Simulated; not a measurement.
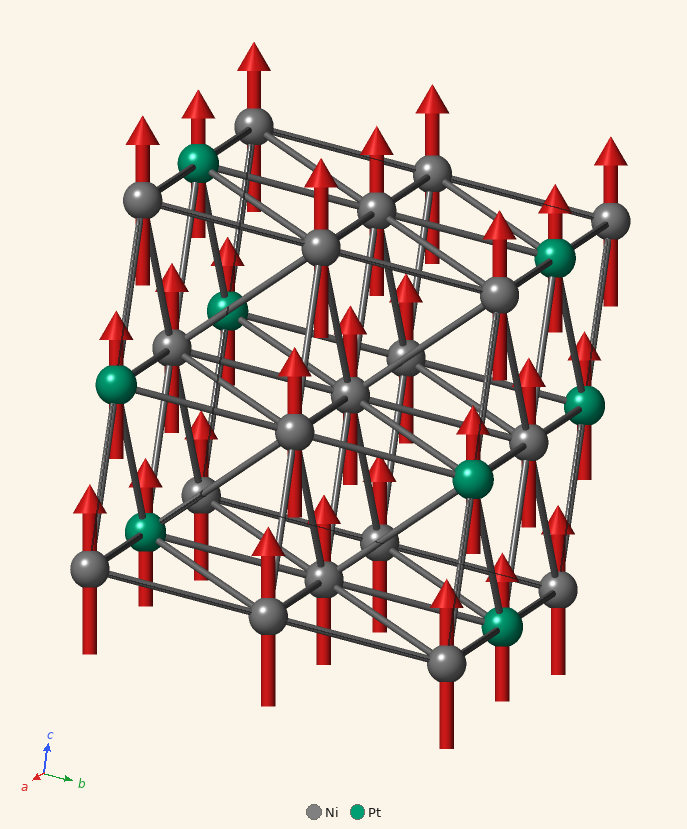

Figure: ball-and-stick view slightly off an axis. Thin lines show the cell (the run's own, in a reduced setting), with boundary atoms drawn in all their periodic places. Arrows are the site magnetic moments above 0.25 μB; longer means larger, and red and blue are up and down (without spin-orbit coupling the axis itself is arbitrary).

This is the state reached for Ni₃Pt. Computed with an electronic-structure code, DFT PBEsol, scalar-relativistic, plane waves, PAW. Settings: a basis cut at 420 eV, k-points about 0.19 Å⁻¹ apart, Gaussian smearing of 0.1 eV, collinear spins.

**How are the moments ordered?**

Ferromagnetic (within this cell). Site moments: 6 Ni +0.6 to +0.8 μB and 2 Pt +0.3 μB. The net spin moment of the whole cell is 4.4 μB.

The cell started as a measured structure from the Crystallography Open Database, with elements exchanged, so it need not be a known form of the compound. Relaxation method: DFT PBEsol, scalar-relativistic, plane waves, PAW.

The PBEsol cell relaxation behind this (8 atoms in its input) took 11 min (wall time) on one thread of Intel Xeon Platinum 8259CL (Skylake/Cascade Lake), with a peak memory of 1.4 GiB. The host was shared, so the time is rough. The program was a development build.
